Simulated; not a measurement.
System: Mg$_{2}$Si, space group Fm-3m (No. 225), 3 atoms in the cell, a database entry, rescaled.

```xyz
3
Lattice="0.0000 3.1650 3.1650 3.1650 0.0000 3.1650 3.1650 3.1650 0.0000" Properties=species:S:1:pos:R:3 pbc="T T T"
Mg    1.5825    1.5825    1.5825
Mg    4.7474    4.7474    4.7474
Si    0.0000    0.0000    0.0000
```

Method: DFT with r2SCAN, PAW plane waves, no spin polarisation, 9×9×9 k mesh, 500 eV cutoff.

What will the band structure and density of states look like? The path is Γ–X–U–K–Γ–L–W–X.

A semiconductor. The gap along this path is 0.44 eV and indirect, from the valence-band top at Γ to the conduction-band bottom at X; the smallest direct gap is 2.48 eV, at X. Three bands meet at the valence-band top at Γ: it is triply degenerate (spin aside). The direct gaps are 2.71 eV at U, 2.48 eV at X and 2.53 eV at Γ. By projected weight, the top eV of the valence band is Si 3p almost alone.

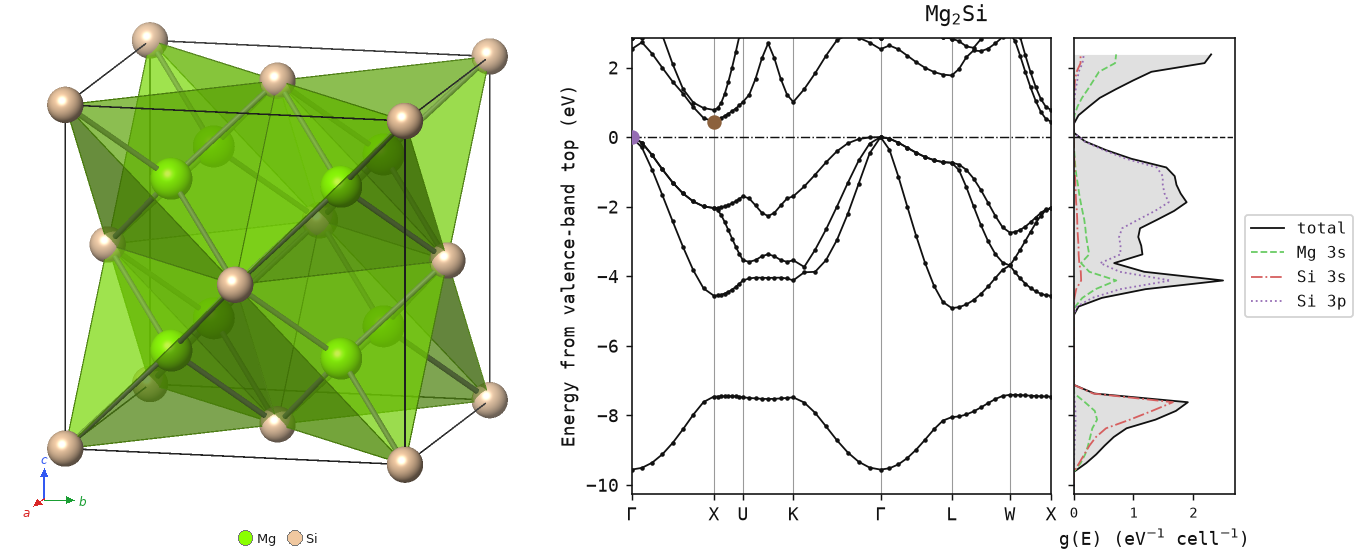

Band structure and density of states, beside the structure. Energies are counted from the top of the valence band. The path runs straight from each named point to the next. The partial curves are projected on Löwdin-orthogonalised atomic shells; they sum to less than the total at higher energies, where shells without a projector contribute.

Time and hardware: the run behind this (3 atoms in its input) took 22 s on one thread (processor not recorded). The program was a development build.
